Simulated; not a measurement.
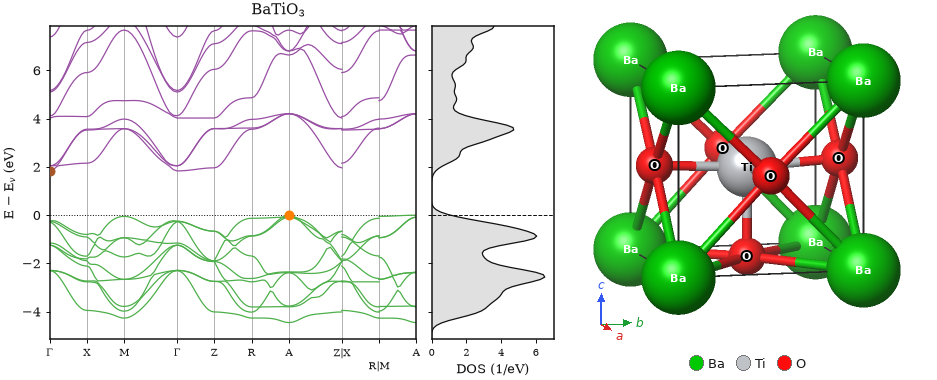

What does this figure show?

Band structure and density of states of BaTiO₃, space group P4mm (No. 99), 5 atoms in the cell (a = 4.000 Å, c = 4.018 Å (tetragonal axes)), beside the structure. Method: PBE, built-in PAW, no spin polarisation, no spin-orbit coupling, 7×7×7 k mesh, 420 eV cutoff, Fermi-Dirac smearing of 0.05 eV. Energies are counted from the top of the valence band. The DOS curve is built from the levels of the k mesh with Gaussians 0.55 eV wide, which also blur the band edges; ripples of that width can come from the mesh.

A semiconductor. The gap along this path is 1.84 eV and indirect, from the valence-band top at A to the conduction-band bottom at Γ; the smallest direct gap is 2.09 eV, at Γ. At M the top valence band lies only 0.05 eV lower. The top valence level at A is a single band, not degenerate (spin aside). The next level lies only 0.08 eV lower. The top valence band spans 1.0 eV and the lowest conduction band 2.4 eV. The direct gaps are 3.63 eV at M, 2.09 eV at Γ and 2.63 eV at Z.

LDA, GGA and most meta-GGA functionals understate gaps.

Timing: the PBE band structure behind this (5 atoms in its input) took 5.5 s of wall time on 2 threads of Intel Xeon 6975P-C (Granite Rapids), with a peak memory of 0.46 GiB. Command: `dft run input.yaml --threads 2 --pin off --max-ram 5632MiB --backend cpu --events-out ev --progress --plain --runs-dir out`. The host was shared, and the program was a development build.
